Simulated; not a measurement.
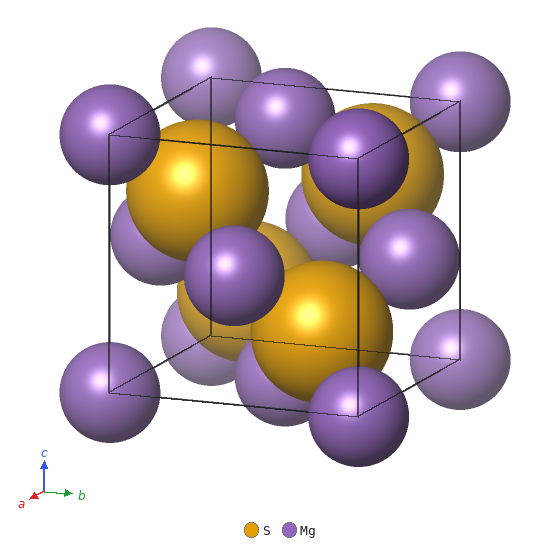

The image is a space-filling drawing of a crystal, viewed slightly off an axis. One drawn cell (a repeat of the simulation cell) is framed, with atoms on its boundary repeated.

MgS, a = 5.572 Å, b = 5.662 Å, c = 5.572 Å, α = 90.00°, β = 90.00°, γ = 90.00°. Strictly the space group is I-4m2 (No. 119, within 0.01 Å). It is a distorted form of a face-centred cubic structure, space group F-43m (No. 216) within 0.25 Å: zinc blende (sphalerite type). Its origin is a structure listed in the Materials Project. The cell was then strained or its atoms displaced on purpose. It was run through an electronic-structure code as a DFT input.

This one geometry was computed with an electronic-structure code (DFT, plane waves, PAW) at three levels of theory: PBE, HSE06 and r2SCAN. It was relaxed with r2SCAN and then strained.

How does the band gap change with the level of theory?

PBE: a gap of 3.61 eV, direct; r2SCAN: a gap of 4.27 eV, indirect; HSE06: a gap of 4.68 eV, direct.

Collect the results in a table.

| level | cutoff (eV) | k-mesh of the run's cell | gap (eV) | pressure (GPa) |
| --- | --- | --- | --- | --- |
| PBE | 420 | 8×8×8 | 3.61 | 3.1 |
| HSE06 | 420 | 6×6×6 | 4.68 | 2.1 |
| r2SCAN | 500 | 8×8×8 | 4.27 | 2.0 |

Gaps are taken on the k-mesh, the band path or extra points of each run.

Wall time of the runs with 2 atoms in the input: PBE single point, 0.92 s; r2SCAN single point, 1.9 s; HSE06 single point, 16 s. They ran on 4 threads of Arm Neoverse V2. Launch command: `dft run input.yaml --threads 4 --pin off --max-ram 4608MiB --backend cpu --events-out ev --progress --plain --runs-dir out`. Each time covers all that its run computed. The hosts were shared, so the times are rough. The program was a development build.
